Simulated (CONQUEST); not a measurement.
## Energy of LiBr along an even scaling of the cell

System: LiBr (Fm-3m, 4 atoms in the cell).
Method: Kohn-Sham DFT of a periodic cell, PBE, PseudoDojo NC PBE, no spin polarisation (CONQUEST 1.3).

The 7 runs differ only in the geometry, by an even scaling of the cell at fixed fractional positions. The structure derives from an entry of the Crystallography Open Database.

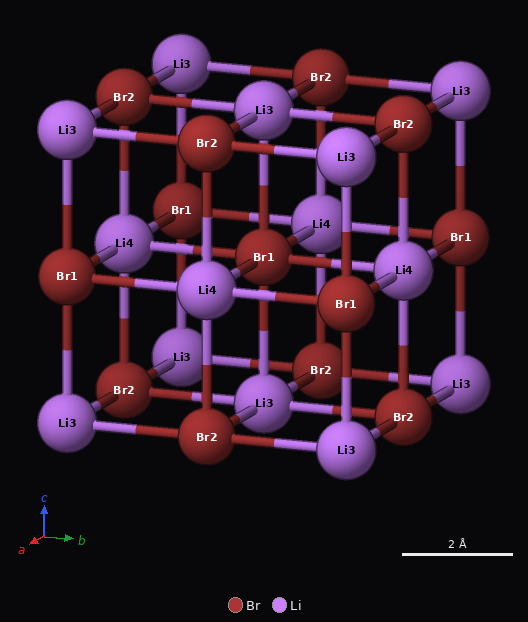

Figure 1. The structure of run 4 (ball-and-stick view of the cell 2 times as large as that of the calculation, set on its symmetry axes, seen slightly off an axis; atoms are numbered from 1 in the order of the input).

**Input of run 4**
```
IO.Title LiBr
IO.Coordinates coords.dat
IO.FractionalAtomicCoords T
IO.Iprint 2
IO.Iprint_init 1
General.NumberOfSpecies 2
General.PseudopotentialType hamann
AtomMove.TypeOfRun static
AtomMove.FullStress T
Grid.PointsAlongX 40
Grid.PointsAlongY 40
Grid.PointsAlongZ 60
DM.SolutionMethod diagon
Diag.MPMesh T
Diag.GammaCentred T
Diag.MPMeshX 7
Diag.MPMeshY 7
Diag.MPMeshZ 5
Diag.kT 0.00183747
minE.SCTolerance 1e-6
SC.MaxIters 100
IO.AtomChargeOutput T
%block ChemicalSpeciesLabel
1 79.900 Br
2 6.940 Li
%endblock
```

Command:
```bash
Conquest
```

Lattice vectors (Å) and fractional positions of run 4:
```
   3.890007    0.000000    0.000000
   0.000000    3.890007    0.000000
   0.000000    0.000000    5.501300
Br  0.000000  0.000000  0.500000
Br  0.500000  0.500000  0.000000
Li  0.000000  0.000000  0.000000
Li  0.500000  0.500000  0.500000
```

Run 6 has the same physical settings and fractional positions; its lattice vectors (Å) are:
```
   3.941197    0.000000    0.000000
   0.000000    3.941197    0.000000
   0.000000    0.000000    5.573694
```

**Results, with one run withheld**

| run | volume per atom (Å³) | free energy per atom, from the lowest run given (meV) | pressure (GPa) | gap on the mesh (eV) |
| --- | --- | --- | --- | --- |
| 1 | 19.563 | 10.94 | 2.38 | 5.49 |
| 2 | 19.979 | 5.84 | 1.63 | 5.38 |
| 3 | 20.395 | 2.45 | 1.02 | 5.28 |
| 4 | 20.812 | 0.52 | 0.47 | 5.18 |
| 5 | 21.228 | 0.00 | −0.09 | 5.09 |
| 6 | 21.644 | ? | ? | ? |
| 7 | 22.060 | 2.92 | −1.02 | 4.91 |

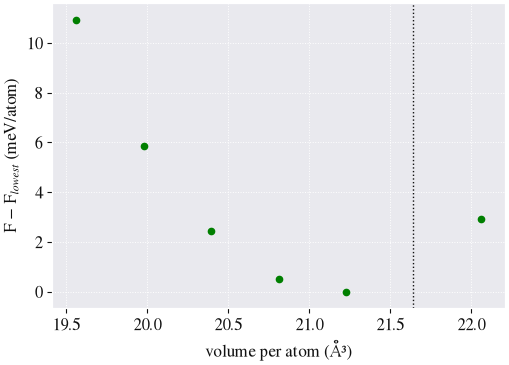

Figure 2. Free energy per atom of the runs given; the dotted line marks run 6.

What should run 6 give?

A cubic polynomial in V^(−2/3) (the Birch–Murnaghan form), fitted to the 6 runs given, misses them by at most 0.03 meV per atom. With x = V^(−2/3) − 0.13288 Å⁻², it reads F = 1.1023 + 989.14 x + 2.1964e+05 x² − 1.3028e+06 x³ (meV per atom). At run 6 it gives 0.85 meV per atom, and the run itself gives 0.82. The slope of the fit gives a pressure −dF/dV of −0.56 GPa there, and the run prints −0.57 GPa. The fit has its minimum at 21.170 Å³ per atom, where V d²F/dV² gives 26.2 GPa: the bulk modulus at this level, since symmetry fixes the shape and the positions. The gap on the mesh goes, without turning, from 5.49 eV in run 1 to 4.91 eV in run 7; run 6 has 5.00 eV. These are gaps of this functional on this mesh, which can miss the band edges; they aren't the measured gap.

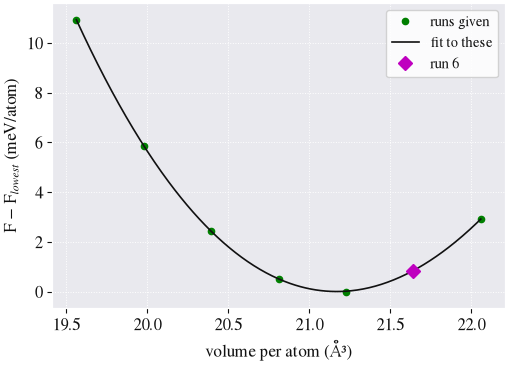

Figure 3. The fit and the withheld run.

**Some lines of the output (run 6)**
```
[...]
      Using Fermi-Dirac smearing
          DFT Total Energy                 :       -46.085542101233386 Ha
          DFT Total Energy                 :       -46.086353841206794 Ha
          DFT Total Energy                 :       -46.086380275899394 Ha
          DFT Total Energy                 :       -46.086382915611665 Ha
          DFT Total Energy                 :       -46.086382956689086 Ha
      |* DFT total energy        =       -46.086382956689086 Ha
    force: Average pressure:     -0.57318926 GPa
```

Notes: With a small basis of atomic orbitals these values can differ much from converged plane-wave results.

Time and hardware: 7 timed runs behind this (PBE equation of state) took 22 to 26 s of wall time each (median 25 s), on one thread of Intel Xeon 6975P-C (Granite Rapids). The hosts were shared with other jobs.
